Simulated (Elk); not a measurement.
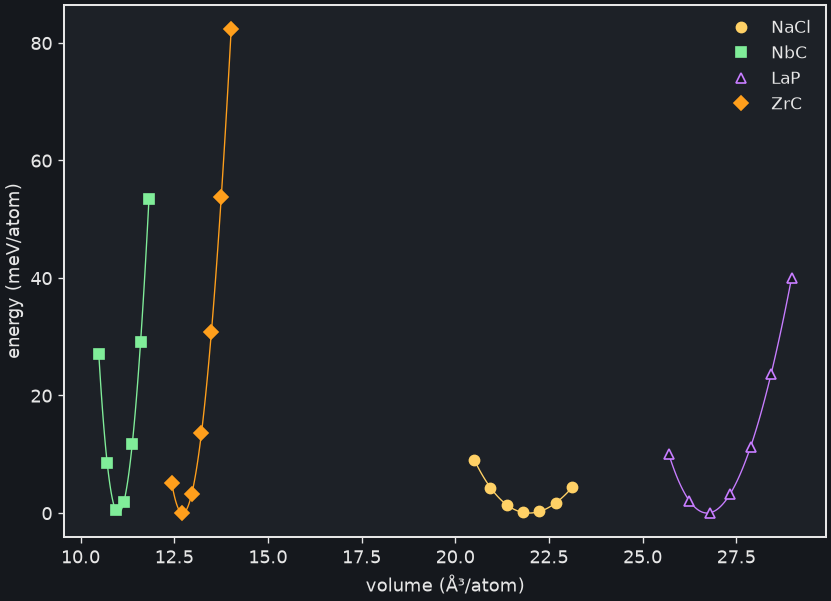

Plotted: energy against volume, with one curve for each compound, for LaP, NaCl, NbC and ZrC (all in space group Fm-3m (No. 225)).

How it was computed, with Elk 11.2.3 (patched build): all-electron LAPW DFT, no spin polarisation; energies at scaled volumes of the given cell, shape and fractions fixed, counted from the fit's minimum, third-order Birch-Murnaghan fit. Level: PBEsol.

- occupations: Fermi–Dirac
- smearing width: 0.05 eV
- potentials: APW+lo converged

Settings that differ: NaCl: k mesh 8×8×8; NbC: k mesh 10×10×10; LaP: k mesh 8×8×8; ZrC: k mesh 10×10×10.

Q: Order the curves by fitted equilibrium volume, smallest first.

A: NbC 11.011, ZrC 12.726, NaCl 21.977, LaP 26.724 Å³/atom.

Q: Order the curves by fitted bulk modulus, smallest first.

A: NaCl 25.9, LaP 76.9, ZrC 235.9, NbC 320.8 GPa.

Cost: 4 timed runs behind this (PBEsol single point; inputs of 2 atoms) took 98 s to 5.1 min of wall time each, on 4 threads of various AMD EPYC, Arm Neoverse and Intel Xeon processors. Launch command: `OMP_NUM_THREADS=4 elk`. The hosts were shared with other jobs, which can slow a run.
